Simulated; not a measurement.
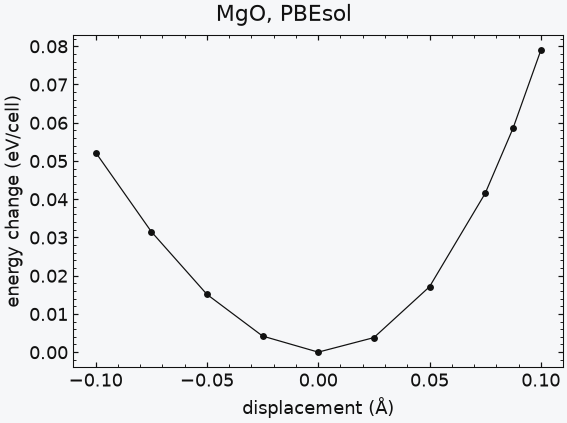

The figure shows the energy change against displacement for MgO, space group P6_3mc (No. 186).

Starting cell:
```yaml
crystal:
  lattice:
    - [3.30779, 0.00000, 0.00000]
    - [-1.65389, 2.86463, 0.00000]
    - [0.00000, 0.00000, 4.98288]
  atoms:
    - { symbol: Mg, position: [0.33333, 0.66667, 0.00216] }
    - { symbol: Mg, position: [0.66667, 0.33333, 0.50216] }
    - { symbol: O, position: [0.33333, 0.66667, 0.40244] }
    - { symbol: O, position: [0.66667, 0.33333, 0.90244] }
```

How it was computed, with an electronic-structure code: all atoms of one element of a crystal moved along a line, all else fixed, by plane-wave density functional theory with PAW datasets, free energies less that of the undisturbed cell, pressure positive in compression; scalar-relativistic. Level: PBEsol, no spin polarisation.

```tsv
setting	value
wave cutoff	420 eV
k mesh	9×9×6
occupations	Gaussian
smearing width	0.05 eV
k shift	(0, 0, 0) (mesh steps)
start	as given
moved element	Mg
direction	(0, 0, 1) (Cartesian unit vector)
```

From this curve and the settings, what does the calculation give for the force along the direction (sum over moved atoms), pressure and gap on the k mesh at the same points?

The force along the direction (sum over moved atoms) falls from 0.90 eV/Å at displacement −0.1000 Å to −1.78 eV/Å at 0.1000 Å, and changes sign near 0.001 Å. The pressure goes from 0.211 GPa at displacement −0.1000 Å to 1.726 GPa at 0.1000 Å, not monotonically, with a low of 0.165 GPa at −0.0750 Å. The gap on the k mesh stays open and runs from 3.195 eV at displacement −0.1000 Å to 3.482 eV at 0.1000 Å.

```
displacement (Å)  force along the direction (sum over moved atoms) (eV/Å)  pressure (GPa)  gap on the k mesh (eV)
         -0.1000                                                     0.90           0.211                   3.195
         -0.0750                                                     0.75           0.165                   3.233
         -0.0500                                                     0.55           0.166                   3.271
         -0.0250                                                     0.31           0.224                   3.308
          0.0000                                                     0.02           0.348                   3.345
          0.0250                                                    -0.33           0.548                   3.381
          0.0500                                                    -0.74           0.836                   3.416
          0.0750                                                    -1.22           1.224                   3.449
          0.0875                                                    -1.49           1.460                   3.466
          0.1000                                                    -1.78           1.726                   3.482
```

Limits of the calculation: odd k mesh can miss points on the zone edge; reference crystal is not relaxed.

Cost: 10 of the runs behind this (PBEsol single point; inputs of 4 atoms) took 1.3 to 1.4 s of wall time each (median 1.3 s), on one thread (processor not recorded). The program was a development build.
